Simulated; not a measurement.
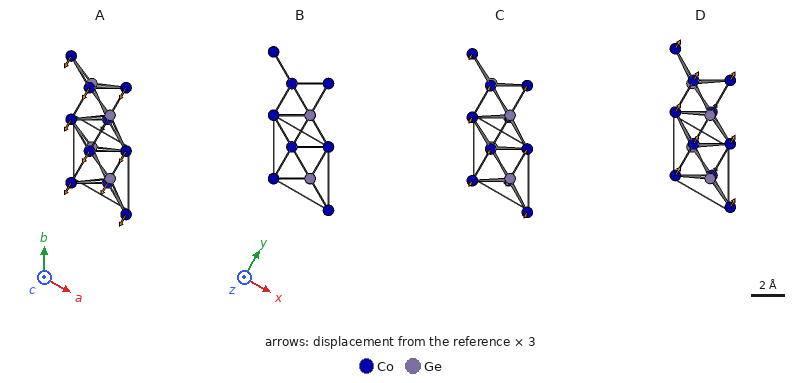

Energy scan for crystalline Co$_{2}$Ge (P6_3/mmc), in which the whole Co sublattice is shifted rigidly, along Cartesian [0 1 0], all else fixed. A ball-and-stick model of the cell of the calculation, repeated 1 × 2 × 2 with one cell outlined, seen along the c axis. Orange arrows: displacements from the reference.

These are results of an electronic-structure code, DFT PBEsol, scalar-relativistic, plane waves, PAW, not measurements. Set-up: plane-wave cutoff 420 eV; k-point mesh 12 × 12 × 10; occupations gaussian; smearing width 0.15 eV; no spin polarisation. Energies (free energies at the smearing named) are counted from the relaxed crystal.

> Rank the frames from lowest to highest energy.

Lowest first: B (the displacement 0.00 Å, 0 meV/cell), C (the displacement −0.15 Å, 294 meV/cell), D (the displacement 0.225 Å, 683 meV/cell), A (the displacement −0.30 Å, 1266 meV/cell). Over the whole scan: the lowest computed point lies at the displacement 0.00 Å (0 meV/cell). A fit over the points gives a curvature at zero of about 27 eV/Å² per cell. At the highest point the shortest interatomic distance is 1.98 Å, against 2.28 Å in the reference. The distortion takes the space group from P6_3/mmc to Amm2.

Timing: 5 of the runs behind this (PBEsol single point; inputs of 6 atoms) took 11 to 57 s of wall time each (median 42 s), on one thread of Intel Xeon 6975P-C (Granite Rapids). Launch command: `dft run input.yaml --threads 1 --pin off --max-ram 2560MiB --backend cpu --events-out ev --progress --plain --runs-dir out`. The hosts were shared, so the times are rough. The program was a development build.
